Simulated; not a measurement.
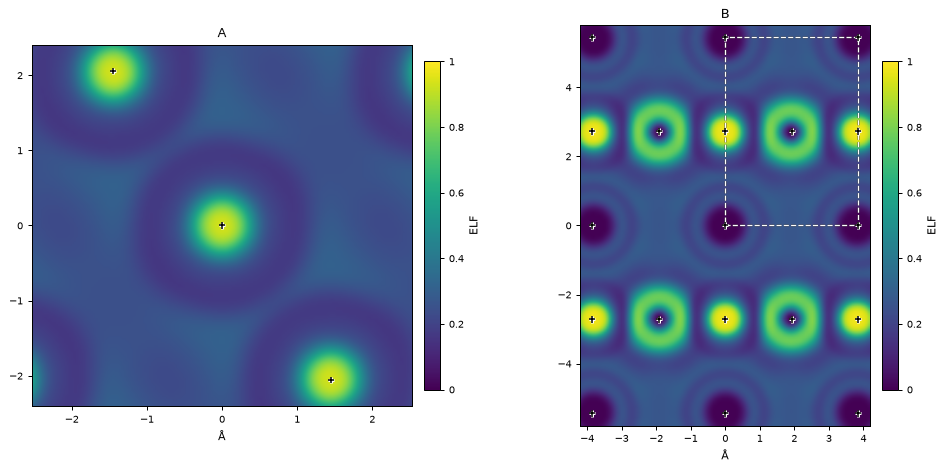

The ELF of 2 systems, each on a plane through atoms (crosses mark nuclei in the plane).

Theory: DFT PBEsol, scalar-relativistic, plane waves, PAW.

System 1: InCo₃N, the (101̄) plane of the conventional cell. Space group Pm-3m; a structure from a database of computed crystals, not necessarily the ambient phase; computed pressure about −9 GPa in this cell; spin-polarised.

```yaml
crystal:
  lattice:
    - [3.84863, 0.00000, 0.00000]
    - [0.00000, 3.84863, 0.00000]
    - [0.00000, 0.00000, 3.84863]
  atoms:
    - { symbol: In, position: [0.00000, 0.00000, 0.00000] }
    - { symbol: Co, position: [0.50000, 0.50000, 0.00000] }
    - { symbol: Co, position: [0.50000, 0.00000, 0.50000] }
    - { symbol: Co, position: [0.00000, 0.50000, 0.50000] }
    - { symbol: N, position: [0.50000, 0.50000, 0.50000] }
```

System 2: Cu, the (010) plane of the calculation cell. Space group Fm-3m; a structure from a database of computed crystals, not necessarily the ambient phase; computed without spin polarisation.

```yaml
crystal:
  lattice:
    - [1.26018, -0.72756, 4.11563]
    - [-1.26018, -3.63782, 2.05782]
    - [3.78054, -2.18269, 0.00000]
  atoms:
    - { symbol: Cu, position: [0.16667, 0.66667, 0.50000] }
    - { symbol: Cu, position: [0.00000, 0.00000, 0.00000] }
    - { symbol: Cu, position: [0.33333, 0.33333, 0.00000] }
    - { symbol: Cu, position: [0.66667, 0.66667, 0.00000] }
    - { symbol: Cu, position: [0.50000, 0.00000, 0.50000] }
    - { symbol: Cu, position: [0.83333, 0.33333, 0.50000] }
```

Match each panel to its system.

Panel A is system 2, Cu: the plane holds Cu. Cu–Cu (2.52 Å): the ELF is about 0.20 at the midpoint; no localised pair shows between them. Panel B is system 1, InCo₃N: the plane holds In, Co and N. Co–N (1.92 Å): the ELF peaks at about 0.80 in the valence shell of N, 0.6 Å from its nucleus, and is about 0.25 at the midpoint.

Wall time of the runs: PBEsol single point (5 atoms), 64 s on one thread of Intel Xeon 6975P-C (Granite Rapids); PBEsol cell relaxation (6 atoms), 2.6 min on one thread of Arm Neoverse V2. Launch command: `dft run input.yaml --threads 1 --pin off --max-ram 2560MiB --backend cpu --events-out ev --progress --plain --runs-dir out`. The times give a sense of scale, and aren't a controlled comparison. The hosts were shared, and the program was a development build.
